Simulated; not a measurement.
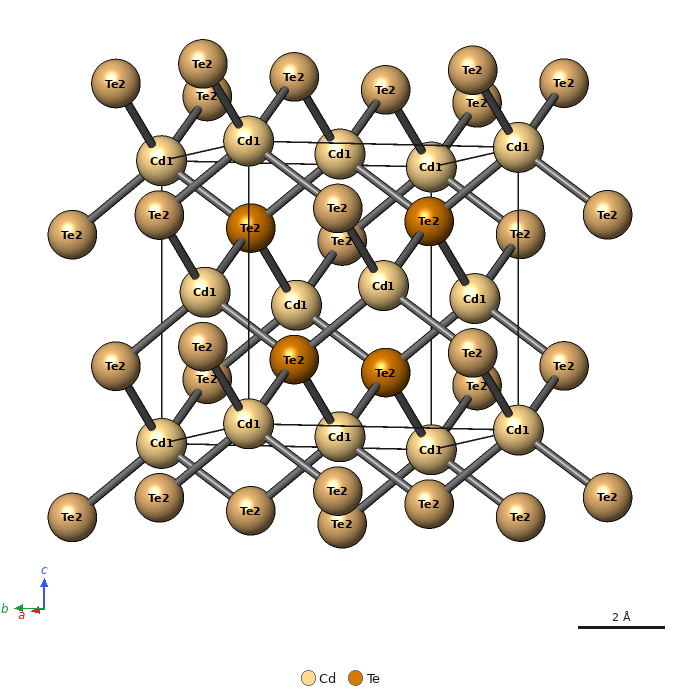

The input geometry (ball-and-stick view of the cell 4 times as large as that of the calculation, set on its symmetry axes, seen at an oblique angle; neighbours outside the cell are drawn fainter; atoms are numbered from 1 in the order of the input).

**Geometry relaxation, with input and output: CdTe**

The run: geometry relaxation of CdTe (F-43m, 2 atoms in the cell). Method and program: DFT PBE, scalar-relativistic, plane waves, PAW, no spin polarisation.

The structure derives from a Materials Project entry. Figures and captions count atoms from 1; the log counts them from 0 in places.

The program's output:
```
Engine: dft, aarch64-unknown-linux-gnu
Pseudopotentials: kind: paw
Pseudopotential: Cd, paw, valence charge 20, recommended cutoff 420 eV (normal), Cd.paw
Pseudopotential: Te, paw, valence charge 16, recommended cutoff 420 eV (normal), Te.paw
Functional definition: PBE
  parameter kappa = 0.804
  parameter beta = 0.06672455060314922
  exchange = pbe_x(kappa = kappa, mu = beta*pi^2/3)
  correlation = pbe_c(beta = beta)
Crystal: 2 atoms, lattice volume = 72.531 Å³
Basis set: ecut = 420 eV, 1411 PW (Γ), exchange–correlation on 64×64×64 points (8 copies of the dense FFT grid, shifted against one another)
Bands: 22, of which v1, the nominal top of the filled ones, is band 18 counted from 1 (17 counted from 0)
Symmetry: 24 space group operations
Space group: F-43m (ITA 216), of the structure as read, at distance tolerance 4.2e-5 Å
k-points: 29 of 512 (time reversal used)
Non-local potential: Cd, projectors of the file, l = 0: 3, l = 1: 2, l = 2: 2, l = 3: 1
Non-local potential: Te, projectors of the file, l = 0: 2, l = 1: 2, l = 2: 2, l = 3: 2
PAW form: soft (Blöchl's): semilocal exchange-correlation on the pseudo side does not see the compensation charge
PAW one-centre angular grid: Cd, 590 points (default); XC on 64 Gauss nodes
PAW one-centre angular grid: Te, 590 points (default); XC on 64 Gauss nodes
Initial density: superposition of atomic densities (neutral atoms: chi_scale 0, normalization atom), corrected by the library's trained network
Initial wavefunctions: pseudopotential atomic-orbital guess
Functional: x = pbe(κ = 0.804, μ = 0.2195149727645171), c = pbe(β = 0.06672455060314922)
SCF iter   1: F=—  HF=-15235.339412 eV  |F-HF|=—  |Δ(HF+E_count)|=         —  Δρ=1.47e-3  dr2=4.02e-3  ethr=1.77e-3  ⟨swp⟩=6.3  Hψ=3045  notcnv=0
preconditioner: auto → none  [insulator: Δε(μ)=0.557 eV  Ē_g=11.163 eV  σ=0.020 eV  W_gap=1.00  n_scr=14 (ndim 8)  ℏωp=18.5 eV  f_vac=0.207  D(μ)=0.00/eV (n_scr^D=0)  ε∞_Penn≈3.7]
SCF iter   2: F=—  HF=-15235.338576 eV  |F-HF|=—  |Δ(HF+E_count)|=   8.36e-4  Δρ=5.43e-4  dr2=2.21e-4  ethr=1.12e-5  ⟨swp⟩=2.8  Hψ=1289  notcnv=0
SCF iter   3: F=—  HF=-15235.338641 eV  |F-HF|=—  |Δ(HF+E_count)|=   6.47e-5  Δρ=1.96e-4  dr2=2.97e-5  ethr=6.13e-7  ⟨swp⟩=3.0  Hψ=1230  notcnv=0
SCF iter   4: F=—  HF=-15235.338666 eV  |F-HF|=—  |Δ(HF+E_count)|=   2.54e-5  Δρ=8.81e-5  dr2=8.13e-6  ethr=8.24e-8  ⟨swp⟩=2.5  Hψ=1032  notcnv=0
SCF iter   5: F=—  HF=-15235.338682 eV  |F-HF|=—  |Δ(HF+E_count)|=   1.54e-5  Δρ=2.47e-5  dr2=5.35e-7  ethr=2.26e-8  ⟨swp⟩=2.0  Hψ=899  notcnv=0
SCF iter   6: F=-15235.338684 eV  HF=-15235.338684 eV  |F-HF|=4.42e-8  |Δ(HF+E_count)|=   2.21e-6  Δρ=3.22e-6  dr2=9.35e-9  ethr=2.78e-10  ⟨swp⟩=11.8  Hψ=4572  notcnv=0
SCF 1 converged in 6 iterations: F = -15235.338684 eV  dr2 = 9.35e-9
  greatest PAW one-centre occupation: 1.000 electrons in one spin orbital (limit 2), on the Cd atom at site 0 (counted from 0), in its partial waves of l = 0
relax step   1: F+E_penalty+E_count = -15235.33868415 eV  Δ(F+E_penalty+E_count) = +0.000e0 eV  max|allowed force component| = 9.252e-17 eV/Å  Δτ_max = 0.0000 Å  P = -0.028 GPa  Ω = 72.531 Å³  (6 SCF iters, dr2 threshold 1.00e-7 eV, accepted)
Initial density: handed on by an earlier stage of this run
Initial wavefunctions: pseudopotential atomic-orbital guess (no wavefunctions were taken with the density)
iter 1 solved again at ethr=9.31e-8 eV; its pass at ethr=3.10e-3 eV (dr2=3.35e-5 eV) is discarded
SCF iter   1: F=—  HF=-15235.338679 eV  |F-HF|=—  |Δ(HF+E_count)|=         —  Δρ=3.12e-6  dr2=9.04e-9  ethr=9.31e-8  ⟨swp⟩=4.0  Hψ=4791  notcnv=0
eigensolver tolerance schedule: the retry pair's looser diagonalisation over-reported the residual by 3708.46 of it (diagonalisation noise at 0.13 of the residual, at the tolerance the schedule requests for it); recorded, not acted on — ethr = c·dr2/N_el stays at c = 1.0e-1
preconditioner: auto → none  [insulator: Δε(μ)=0.583 eV  Ē_g=11.149 eV  σ=0.020 eV  W_gap=1.00  n_scr=14 (ndim 8)  ℏωp=18.5 eV  f_vac=0.206  D(μ)=0.00/eV (n_scr^D=0)  ε∞_Penn≈3.8]
SCF iter   2: F=—  HF=-15235.338684 eV  |F-HF|=—  |Δ(HF+E_count)|=   5.47e-6  Δρ=1.80e-6  dr2=2.70e-9  ethr=2.51e-11  ⟨swp⟩=3.2  Hψ=1363  notcnv=0
SCF iter   3: F=—  HF=-15235.338684 eV  |F-HF|=—  |Δ(HF+E_count)|=   1.85e-8  Δρ=1.09e-6  dr2=8.37e-10  ethr=7.51e-12  ⟨swp⟩=3.0  Hψ=1351  notcnv=0
SCF iter   4: F=—  HF=-15235.338684 eV  |F-HF|=—  |Δ(HF+E_count)|=  2.02e-10  Δρ=2.18e-7  dr2=2.40e-11  ethr=2.32e-12  ⟨swp⟩=2.0  Hψ=870  notcnv=0
SCF iter   5: F=-15235.338684 eV  HF=-15235.338684 eV  |F-HF|=3.64e-12  |Δ(HF+E_count)|=  3.64e-11  Δρ=8.98e-8  dr2=4.11e-12  ethr=1.00e-12  ⟨swp⟩=6.3  Hψ=2904  notcnv=0
SCF 2 converged in 5 iterations: F = -15235.338684 eV  dr2 = 4.11e-12
relax step   2: F+E_penalty+E_count = -15235.33868416 eV  Δ(F+E_penalty+E_count) = -9.277e-9 eV  max|allowed force component| = 7.286e-17 eV/Å  Δτ_max = 0.0000 Å  P = -0.028 GPa  Ω = 72.531 Å³  stress off target by 2.77e-2 GPa  SCF on the basis re-selected at this cell (its energy is not comparable with the rows above)  (5 SCF iters)
```

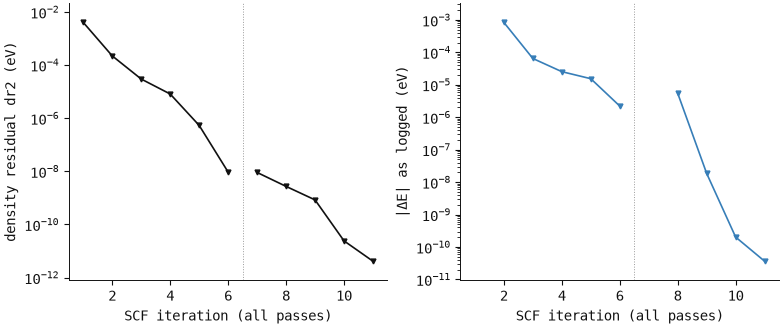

Convergence of the self-consistent field: density residual dr2 and size of the energy change against the SCF iteration. The dotted lines part the SCF passes of the relaxation: geometry steps, rejected trials and re-solves on a re-selected basis. The passes take 6 and 5 iterations.

```
basis re-selected at this cell: Δ(F+E_penalty+E_count) = -9.277e-9 eV, ΔP = +0.000 GPa vs the last step (what re-selecting the basis moved, of the pressure what is left beyond the Pulay correction that the steps carried, after the strain that the cell walked since its last selection, with what the two solves' SCF thresholds leave and, on support functions, any second-order correction that the steps lacked; it is no measure of the basis error at this ecutwfc). This SCF's stress stands 2.77e-2 GPa from its target on what of the cell is left free (relax.cell.stress_tol is 5.00e-2 GPa) and its largest allowed force component is 7.29e-17 eV/Å (relax.f_tol is 5.00e-3 eV/Å): within both
SCF converged after 5 iterations
Free energy (F): -15235.338684 eV
Harris-Foulkes:  -15235.338684 eV  (|F-HF|=3.64e-12)
Internal energy: -15235.338684 eV  (E = F + TS)
E sigma→0 (E₀):  -15235.338684 eV
Fermi energy:    6.882987 eV
--- Per-component energies (eV) ---
  E_band       = -815.457622
  E_kinetic    = 684.537923
  E_local      = -5557.363528  (includes V_loc(G=0)·N_el)
  E_nonlocal   = -276.744074
  E_hartree    = 2789.993529
  E_xc         = -300.451025
  E_vxc        = -324.975107  (∫ρ·V_xc dr)
  E_paw        = -8746.042101  (= ΣΔE_a)
  E_vpaw       = -920.899821  (= ΣTr[D̂ρ^β])
  E_aug_tail   = -0.000161  (compensation charges beyond the density's cutoff)
  E_ewald      = -3829.269248
  E_smearing   = -0.000000  (= −TS)
  E_closure    = 0.000000  (closes the sum)
  Σ components = -15235.338684   (vs F -15235.338684, Δ=0.00e0)
--- Forces (eV/Å), atoms counted from 1 ---
  atom   1  Cd     0.00000000    -0.00000000     0.00000000
  atom   2  Te    -0.00000000     0.00000000     0.00000000
  max |Σ_I F_I| component: 1.13e-16 eV/Å
--- Stress (GPa, compression-positive) ---
       -0.027693      -0.000000      -0.000000
       -0.000000      -0.027693       0.000000
        0.000000       0.000000      -0.027693
  P = ⅓ Tr σ = -0.0277 GPa (-0.277 kbar)
--- Band table (eV; the first three rows and the last of 29) ---
  k-point 0: bands = ["-95.3852", "-56.4473", "-56.4473", "-56.4473", "-29.2976", "-29.2976", "-29.2976", "-29.2917", "-29.2917", "-4.2385", "-1.4883", "-1.4883", "-1.4883", "-1.2717", "-1.2717", "6.5912", "6.5912", "6.5912", "7.1741", "11.2450", "11.2450", "11.2450"]
  k-point 1: bands = ["-95.3852", "-56.4473", "-56.4473", "-56.4473", "-29.2977", "-29.2976", "-29.2976", "-29.2917", "-29.2917", "-4.1883", "-1.4792", "-1.4792", "-1.4459", "-1.2723", "-1.2723", "5.4114", "6.4717", "6.4717", "8.0706", "11.1923", "11.4382", "11.4382"]
  k-point 2: bands = ["-95.3852", "-56.4473", "-56.4473", "-56.4473", "-29.2977", "-29.2975", "-29.2975", "-29.2917", "-29.2917", "-4.0671", "-1.4587", "-1.4587", "-1.3088", "-1.2717", "-1.2717", "4.0333", "6.2155", "6.2155", "8.4717", "11.7571", "11.7571", "11.8380"]
  k-point 28: bands = ["-95.3852", "-56.4474", "-56.4474", "-56.4473", "-29.2977", "-29.2976", "-29.2972", "-29.2917", "-29.2915", "-3.7962", "-1.3873", "-1.3799", "-1.2952", "-1.2701", "-0.7875", "2.7066", "4.5156", "4.6548", "10.6218", "11.2942", "12.0794", "12.9333"]
--- Relaxed structure (1 steps of the walk, 1 accepted, 1 SCFs on fresh bases) ---
  F+E_penalty+E_count = -15235.33868416 eV   max|allowed force component| = 7.286e-17 eV/Å   (the final SCF, on the basis selected at the relaxed cell)
  cell:  # Å, volume = 72.5307 Å³
    - [0.0, 3.3100202335, 3.3100202335]
    - [3.3100202335, 0.0, 3.3100202335]
    - [3.3100202335, 3.3100202335, 0.0]
  atoms:
    - { symbol: Cd, position: [0.0, 0.0, 0.0] }
    - { symbol: Te, position: [0.24999999999999997, 0.24999999999999997, 0.24999999999999997] }
```

Trajectory as extended XYZ (Å, eV, eV/Å), 2 frames, from step=1 to step=2:
```
2
Lattice="0.0000 3.3100 3.3100 3.3100 0.0000 3.3100 3.3100 3.3100 0.0000" Properties=species:S:1:pos:R:3:forces:R:3 step=1 energy=-15235.33868 pressure_GPa=-0.03
Cd    0.0000    0.0000    0.0000    0.0000   0.0000   0.0000
Te    1.6550    1.6550    1.6550    0.0000   0.0000   0.0000
2
Lattice="0.0000 3.3100 3.3100 3.3100 0.0000 3.3100 3.3100 3.3100 0.0000" Properties=species:S:1:pos:R:3:forces:R:3 step=2 energy=-15235.33868 pressure_GPa=-0.03
Cd    0.0000    0.0000    0.0000    0.0000   0.0000   0.0000
Te    1.6550    1.6550    1.6550    0.0000   0.0000   0.0000
```

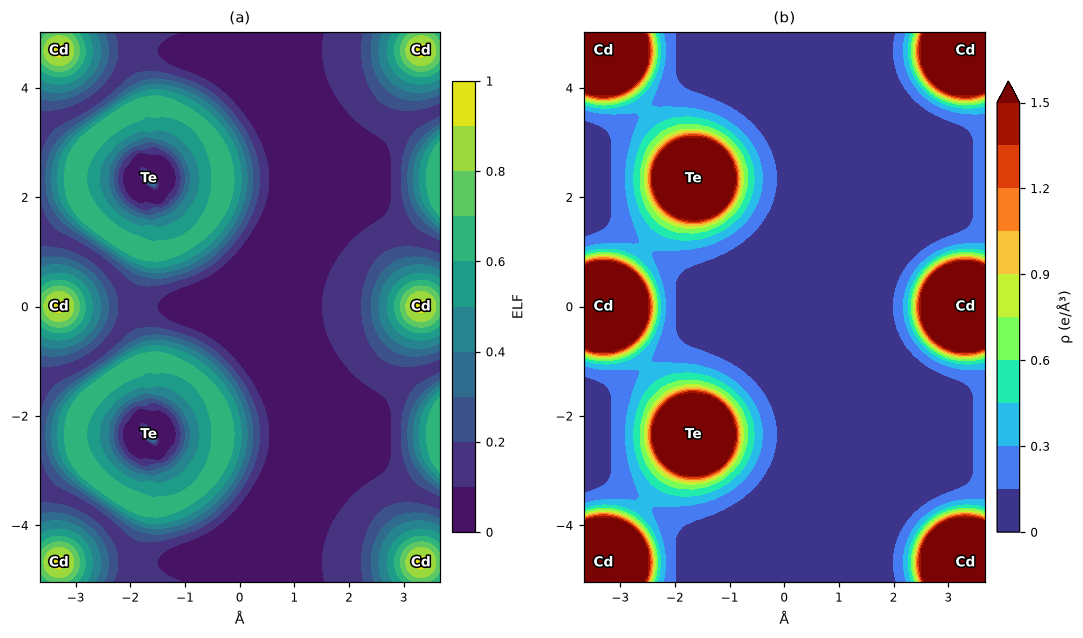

(a) ELF; (b) valence charge density (pseudo) on the (011) plane of the conventional cell. Cd–Te (2.87 Å): the density is about 0.32 e/Å³ at the midpoint; the ELF peaks at about 0.70 in the valence shell of Te, 1.2 Å from its nucleus, and drops to about 0.15 between the two atoms. Away from the nuclei the density in this plane falls to 0.006 e/Å³ at its lowest. The strong features right at Cd lie inside the PAW spheres (semicore, d or f shells) and say nothing about bonding. In a PAW calculation such maps are meaningful between the atoms, not at the nuclei.

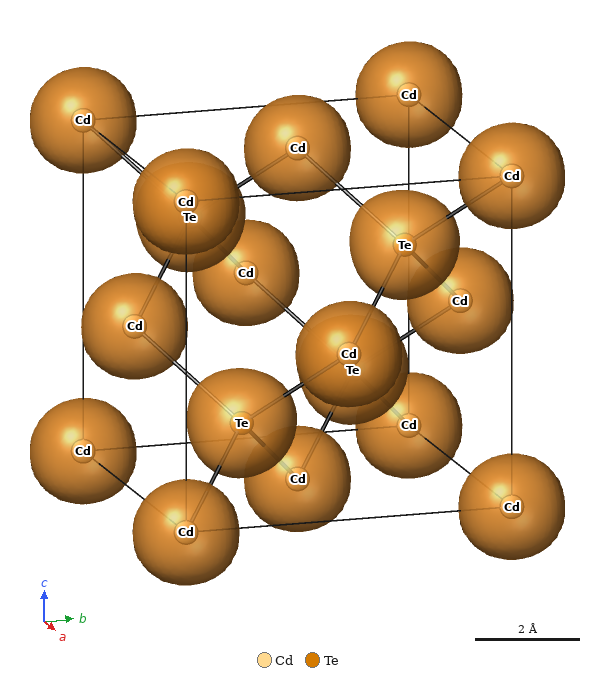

Isosurface of the valence electron density at 0.5 e/Å³ (orange), seen slightly off an axis. Sticks mark near contacts. The outline is the cell set on symmetry axes. At this value the density breaks into separate islands; it holds about 80 % of the electrons treated as valence (semicore included). It is pinched off along the Cd–Te (2.87 Å) contacts. On the grid the lowest density along these lines, outside the cores, is 0.31 e/Å³ (Cd–Te, 2.87 Å).

This output came from the following input.

Input:
```yaml
crystal:
  lattice:
    - [0.0, 3.3100202335, 3.3100202335]
    - [3.3100202335, 0.0, 3.3100202335]
    - [3.3100202335, 3.3100202335, 0.0]
  atoms:
    - { symbol: Cd, position: [0.0, 0.0, 0.0] }
    - { symbol: Te, position: [0.25, 0.25, 0.25] }
basis:
  ecutwfc: 420
kpoints:
  mp_grid: { grid: [8, 8, 8] }
hamiltonian:
  xc: pbe
scf:
  occupations: { method: gaussian, width: 0.02 }
output:
  forces: true
  stress: true
  eigenvalues: true
  write_density: true
  write_potential: true
  elf: true
  volumetric_format: npy
relax:
  adjacent_minimum: "off"
  f_tol: 0.005
  max_steps: 80
  cell: { stress_tol: 0.05 }
```

Launch command:
```bash
dft run input.yaml --threads 8 --pin off --max-ram 16384MiB --backend cpu --events-out ev --progress --plain --runs-dir out
```

Summary:

| quantity | value |
| --- | --- |
| outcome | converged |
| space group (tolerance 0.01 Å) | F-43m (216) |
| electrons treated | 36 |
| free energy | −15235.3387 eV |
| Fermi energy | 6.883 eV |
| gap on the k-point mesh | 0.58 eV |
| pressure | −0.03 GPa |
| final volume | 72.53 Å³ |
| largest force (length of the vector) at the end | under 0.001 eV/Å |
| final cell | a = 4.681 Å, b = 4.681 Å, c = 4.681 Å, α = 60.00°, β = 60.00°, γ = 60.00° |
| hardware | 8 threads of Arm Neoverse V1, 112 GiB of memory available, shared host |
| wall time | 2.2 s (CPU time 14 s) |
| peak memory | 0.47 GiB |
